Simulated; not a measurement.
Ti₃C₂

```
Ti C
1.0
     3.07244    0.00000    0.00000
    -1.53622    2.66081    0.00000
     0.00000    0.00000   15.15278
Ti C
6 4
Cartesian
  0.0000 1.7739 12.7956
  1.5362 0.8869 5.2192
  1.5362 0.8869 2.3572
  0.0000 1.7739 9.9336
  0.0000 0.0000 0.0000
  0.0000 0.0000 7.5764
  1.5362 0.8869 13.8552
  0.0000 1.7739 6.2789
  1.5362 0.8869 8.8739
  0.0000 1.7739 1.2975
```

Space group P6₃/mmc; a structure taken from a database or generated by program, which may or may not match a known phase; computed without spin polarisation.

Level of theory: DFT r2SCAN, scalar-relativistic, plane waves, PAW.

The density is the valence pseudo-density of a PAW calculation; it isn't the true density close to the nuclei.

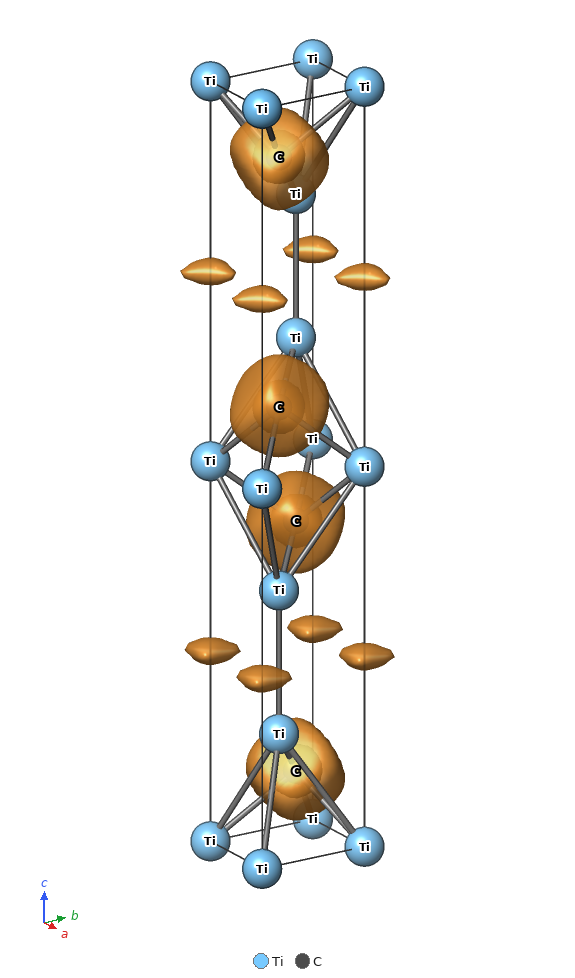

Figure 1. Isosurface of the ELF at 0.7 (orange), seen slightly off an axis. Core shells and regions of very low density are left out. Sticks mark near contacts.

> What do the ELF domains correspond to?

The surface consists of four regions wrapped around C (the valence shell of each) and two pockets between the atoms, centred on no nucleus (multi-centre or interstitial), counted in one cell of 10 atoms. Any copies at cell faces, edges or corners count once. Profiles from the grid: Ti–C (2.07 Å): the ELF peaks at about 0.80 in the valence shell of C, 0.7 Å from its nucleus, and is about 0.30 at the midpoint. Ti–Ti (2.86 Å): the ELF is about 0.05 at the midpoint (no localised pair shows between them).

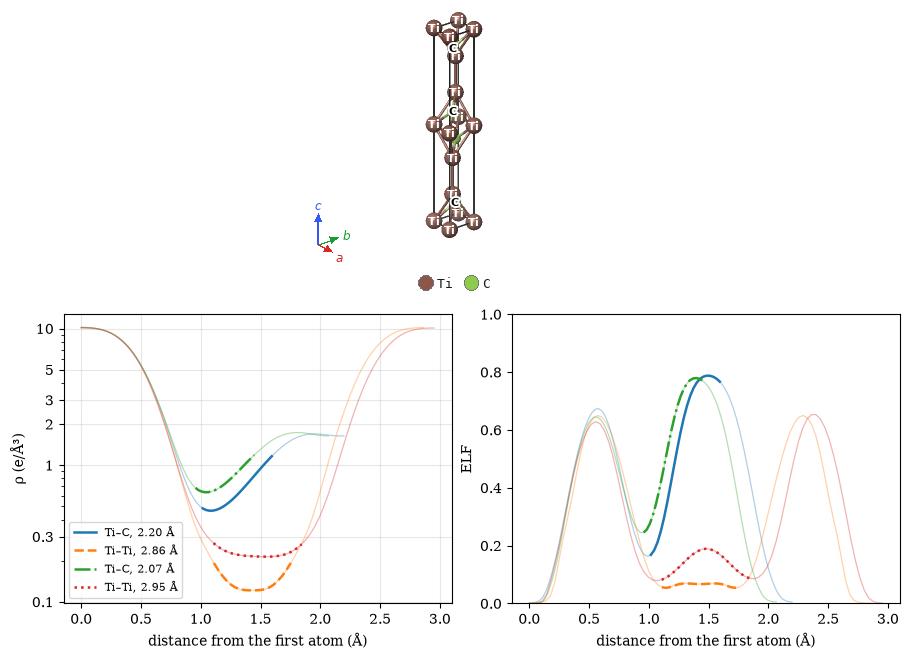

Figure 2. Valence charge density (pseudo) and electron localisation function along straight lines between neighbouring atoms. Thin, pale parts lie inside the atomic spheres. The structure is drawn too.

> What can be read from the curves?

Ti–C (2.20 Å): the density is about 0.46 e/Å³ at the midpoint; the ELF peaks at about 0.80 in the valence shell of C, 0.7 Å from its nucleus, and is about 0.25 at the midpoint.
Ti–Ti (2.86 Å): ρ at the midpoint is about 0.12 e/Å³; the ELF is about 0.05 at the midpoint; no shared electron pair shows on this line.
Ti–C (2.07 Å): the density is about 0.63 e/Å³ at the midpoint; the ELF peaks at about 0.80 in the valence shell of C, 0.7 Å from its nucleus, and is about 0.30 at the midpoint.
Ti–Ti (2.95 Å): the density is about 0.21 e/Å³ at the midpoint; the ELF is about 0.20 at the midpoint; no shared electron pair shows on this line.

> How much charge does the calculation move between the atoms?

Electrons move from Ti towards C. Bader charges: Ti +1.15 to +1.73 and C −2.02 e.

> Metal or insulator at this level of theory?

It is gapless in this calculation (a metal or semimetal).

Timing: the r2SCAN single point behind this (10 atoms in its input) took 1.9 min on one thread of AMD EPYC 9R45 (Zen 5), with a peak memory of 1.2 GiB. The command was `dft run input.yaml --threads 1 --pin off --max-ram 2560MiB --backend cpu --events-out ev --progress --plain --runs-dir out`. The host was shared with other jobs. The program was a development build.
